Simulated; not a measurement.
```yaml
crystal:
  lattice:
    - [3.73803, 0.00000, 0.00000]
    - [0.00000, 3.73803, 0.00000]
    - [0.00000, 0.00000, 3.73803]
  atoms:
    - { symbol: La, position: [0.50000, 0.50000, 0.50000] }
    - { symbol: Al, position: [0.00000, 0.00000, 0.00000] }
    - { symbol: O, position: [0.00000, 0.00000, 0.50000] }
    - { symbol: O, position: [0.00000, 0.50000, 0.00000] }
    - { symbol: O, position: [0.50000, 0.00000, 0.00000] }
```

Space group Pm-3m; computed pressure about 6 GPa in this cell.

Computed with an electronic-structure code Kohn-Sham DFT of a periodic cell, PBEsol, built-in PAW.

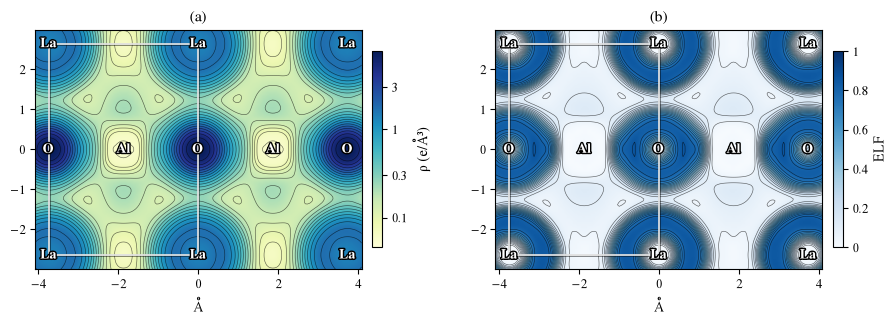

LaAlO₃. (a) valence pseudo-density; (b) electron localisation function on the (11̄0) plane of the conventional cell.

What does the map show?

Answer.
- Atoms in the plane: La, Al and O.
- Al–O (1.87 Å): ρ at the midpoint is about 0.62 e/Å³; the ELF peaks at about 0.85 in the valence shell of O, 0.6 Å from its nucleus, and is about 0.80 at the midpoint.
- La–O (2.64 Å): ρ at the midpoint is about 0.29 e/Å³; the ELF is about 0.15 at the midpoint: a closed-shell, largely ionic contact.
- Between the atoms the lowest density in this plane is 0.06 e/Å³.
- The features right at La lie inside the PAW spheres, where the map follows smoothed inner orbitals and isn't to be read closely.

The PBEsol single point behind this (5 atoms in its input) took 1.6 s of wall time on 2 threads of Intel Xeon Platinum 8375C (Ice Lake), with a peak memory of 0.4 GiB. Launch command: `dft run input.yaml --threads 2 --pin off --max-ram 5120MiB --backend cpu --events-out ev --progress --plain --runs-dir out`. The host was shared, so the time is rough. The program was a development build.
